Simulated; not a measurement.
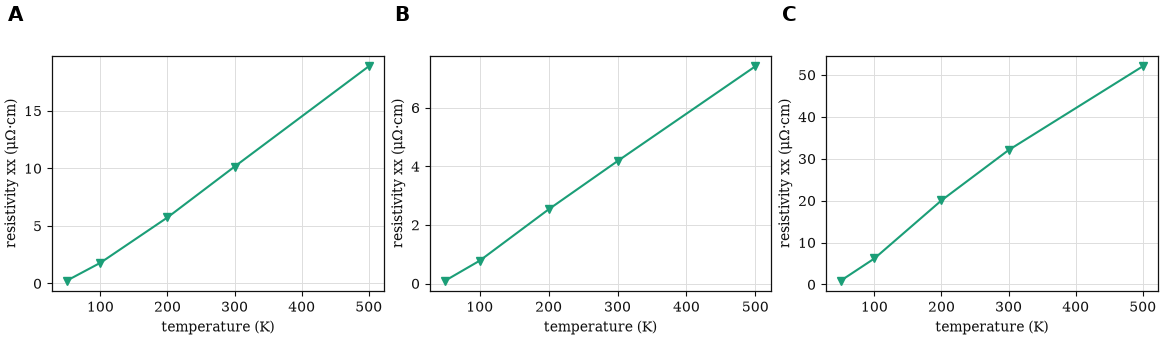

Each panel shows the resistivity xx against temperature for one of these solids: HfN, Fm-3m (No. 225), 11.4 Å³/atom; NbW, Cmmm (No. 65), 16.4 Å³/atom; Ti₂Cd, I4/mmm (No. 139), 17.6 Å³/atom.

Method: plane-wave density functional theory, PAW datasets, Methfessel-Paxton smearing 0.2 eV: resistivity and Hall coefficient from the Boltzmann equation with scattering by harmonic phonons alone, displaced supercell. Level: PBEsol, no spin polarisation.

### Which panel belongs to which solid?

A is HfN (resistivity xx from 0.2 μΩ·cm to 18.9 μΩ·cm); B is NbW (resistivity xx from 0.099 μΩ·cm to 7.413 μΩ·cm); C is Ti₂Cd (resistivity xx from 0.9 μΩ·cm to 52.0 μΩ·cm).

For HfN, limits of the calculation: no spin-orbit coupling, which matters for these elements; not converged in the fine mesh; small supercell, couplings not converged in it.

For NbW, limits of the calculation: no spin-orbit coupling, which matters for these elements; not converged in the fine mesh; small supercell, couplings not converged in it.

For Ti₂Cd, limits of the calculation: not converged in the fine mesh; small supercell, couplings not converged in it.

Time and hardware: 3 timed runs behind this (PBEsol phonon) needed 49 s to 27 min of wall time each, on 8 threads of various AMD EPYC, Arm Neoverse and Intel Xeon processors. Launch command: `dft run input.yaml --threads 8 --pin off --max-ram 15360MiB --backend cpu --events-out ev --progress --plain --runs-dir out`. The hosts were shared, and the program was a development build.
